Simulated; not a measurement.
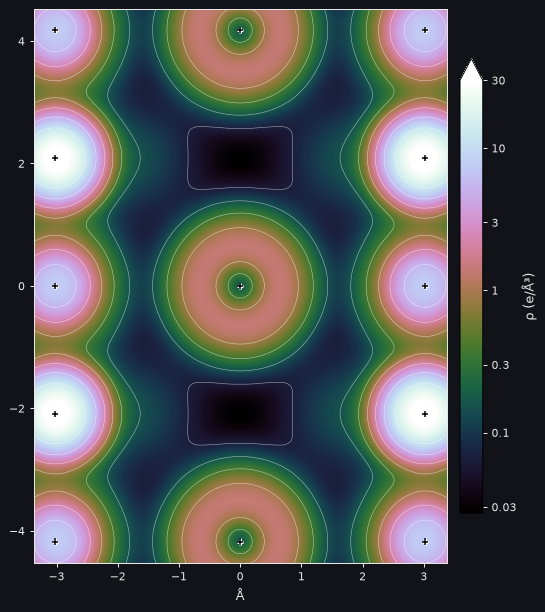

The valence pseudo-density on a plane through atoms (crosses mark nuclei in the plane).

These are results of DFT, HSE06, plane waves, PAW, not measurements.

Candidates:
A. Si, a = 3.81 Å, b = 3.81 Å, c = 6.31 Å, α = 90.00°, β = 90.00°, γ = 120.00°. Space group P6₃/mmc; started from the lonsdaleite (2H) prototype, which need not be the ambient phase; changed on purpose from its base cell (hydrostatic strain -0.5%).
B. BaHfO₃, a = 5.77 Å, b = 6.04 Å, c = 4.18 Å, α = 90.00°, β = 90.00°, γ = 90.00°. Space group Cmmm; a structure from a database of computed crystals, not necessarily the ambient phase; started from the database structure prototype, which need not be the ambient phase; changed on purpose from its base cell (shear xy strain +4.6%).
C. CuI, a = 7.01 Å, b = 7.19 Å, c = 4.29 Å, α = 90.00°, β = 90.00°, γ = 90.00°. Space group Cmcm; a structure from a database of computed crystals, not necessarily the ambient phase; started from the database structure prototype, which need not be the ambient phase; changed on purpose from its base cell (uniaxial z strain -0.7%); computed pressure about 3 GPa in this cell; computed without spin polarisation.

Which candidate gave the map?

Candidate B: BaHfO₃ on the (100) plane of the conventional cell, which holds Ba, Hf and O. Hf–O (2.09 Å): the density is about 0.75 e/Å³ at the midpoint. Ba–O (3.02 Å): ρ is about 0.13 e/Å³ halfway.

Time and hardware: 3 timed runs behind this (HSE06 single point; inputs of 4 to 5 atoms) took 40 s to 2.7 min of wall time each, on 4 threads of various Arm Neoverse processors. Launch command: `dft run input.yaml --threads 4 --pin off --max-ram 4608MiB --backend cpu --events-out ev --progress --plain --runs-dir out`. The hosts were shared with other jobs. The program was a development build.
